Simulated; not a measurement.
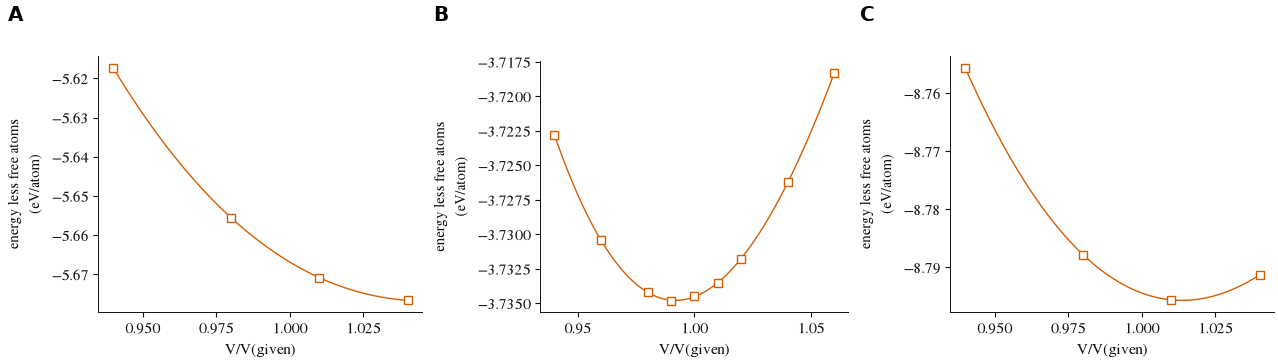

Each panel shows the energy less free atoms against V/V(given) for one of these solids: Al, Fm-3m (No. 225), 16.6 Å³/atom; BN, P6_3/mmc (No. 194), 9.0 Å³/atom; SnO, P4/nmm (No. 129), 17.5 Å³/atom.

Calculation: periodic Kohn-Sham DFT of a crystal at fixed atoms, scaled to the stated factor times the given cell; pressure positive in compression, energy less spherical unpolarised free atoms. Level: PBE.

Q: Which panel belongs to which solid?

A: A is SnO (energy less free atoms from −5.6766 eV/atom to −5.6173 eV/atom); B is Al (energy less free atoms from −3.7348 eV/atom to −3.7183 eV/atom, V0 16.45 Å³/atom, B0 77.2 GPa); C is BN (energy less free atoms from −8.7956 eV/atom to −8.7556 eV/atom).

For BN, limits of the calculation: shape and atomic fractions are frozen while scaling, which makes layered, chain and framework solids too stiff.

For SnO, limits of the calculation: small gap, it may come from the mesh; the volumes run don't bracket the minimum of the energy, so any equilibrium value is extrapolated; shape and atomic fractions are frozen while scaling, which makes layered, chain and framework solids too stiff.

Time and hardware: 17 timed runs behind this took 2.3 to 61 s of wall time each (median 3.3 s), on one thread of Intel Xeon Platinum 8488C (Sapphire Rapids). Launch command of the longest: `dft run input.yaml --threads 1 --pin off --max-ram 4096MiB --backend cpu --events-out ev --progress --plain --runs-dir out`. The hosts were shared, so the times are rough. The program was a development build.
